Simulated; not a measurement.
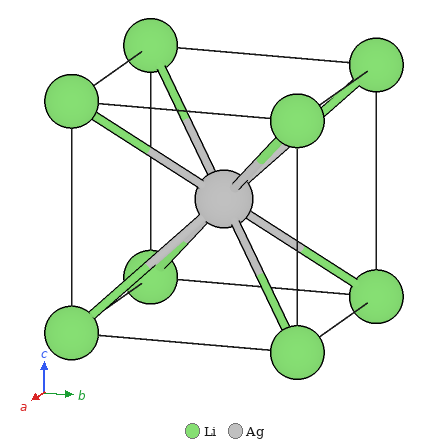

System: LiAg, space group Pm-3m (No. 221). The picture shows the conventional cell.

Input file:
```
crystal:
  lattice:
    - [3.16946904, 0.0, 0.0]
    - [0.0, 3.16946904, 0.0]
    - [0.0, 0.0, 3.16946904]
  atoms:
    - { symbol: Li, position: [0.0, 0.0, 0.0] }
    - { symbol: Ag, position: [0.5, 0.5, 0.5] }
basis:
  ecutwfc: 420
  ecutrho_ratio: 4
kpoints:
  mp_grid: { grid: [10, 10, 10] }
hamiltonian:
  xc: pbe
scf:
  occupations: { method: methfessel_paxton, width: 0.2 }
output: {}
phonons:
  supercell: [2, 2, 2]
  qpath:
    path:
      - [[0.0, 0.0, 0.0], [0.0, 0.5, 0.0], [0.5, 0.5, 0.0], [0.0, 0.0, 0.0], [0.5, 0.5, 0.5], [0.0, 0.5, 0.0]]
      - [[0.5, 0.5, 0.5], [0.5, 0.5, 0.0]]
    npoints: 6
  electrical_resistivity: { mesh: [20, 20, 20], temperatures: [50, 100, 200, 300, 500] }
  superconductivity: { mesh: [20, 20, 20], eliashberg_equations: false }
```

Command:
```bash
dft run input.yaml --threads 8 --pin off --max-ram 15360MiB --backend cpu --events-out ev --progress --plain --runs-dir out
```

Computed with an electronic-structure code: plane-wave density functional theory, PAW datasets, Methfessel-Paxton smearing 0.2 eV: resistivity and Hall coefficient from the Boltzmann equation with scattering by harmonic phonons alone, displaced supercell. Level: PBE, no spin polarisation.

- PAW set: soft_2
- wave cutoff: 420 eV
- k mesh: 10×10×10
- supercell: (2, 2, 2)
- fine mesh: 20×20×20

The resistivity zz equals the resistivity xx.

Describe the result: the resistivity xx and Hall coefficient against temperature. The temperature takes the values 50, 100, 200, 300, 500 K.

The resistivity xx rises from 0.6 μΩ·cm at temperature 50 K to 11.0 μΩ·cm at 500 K. The Hall coefficient goes from −6.31 ×10⁻¹¹ m³/C at temperature 50 K to −6.82 ×10⁻¹¹ m³/C at 500 K, not monotonically, with a high of −6.13 ×10⁻¹¹ m³/C at 100 K. The transport lambda xx is 0.297. The transport lambda zz is 0.297. The plasma energy xx is 7.27 eV.

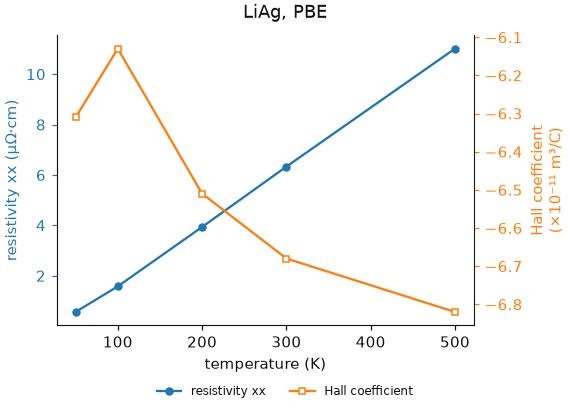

Caveats: not converged in the fine mesh; small supercell, couplings not converged in it.

The PBE phonon run behind this took 29 s (wall time) on 8 threads of Arm Neoverse V1, with a peak memory of 1.8 GiB. The host was shared, so the time is rough. The program was a development build.
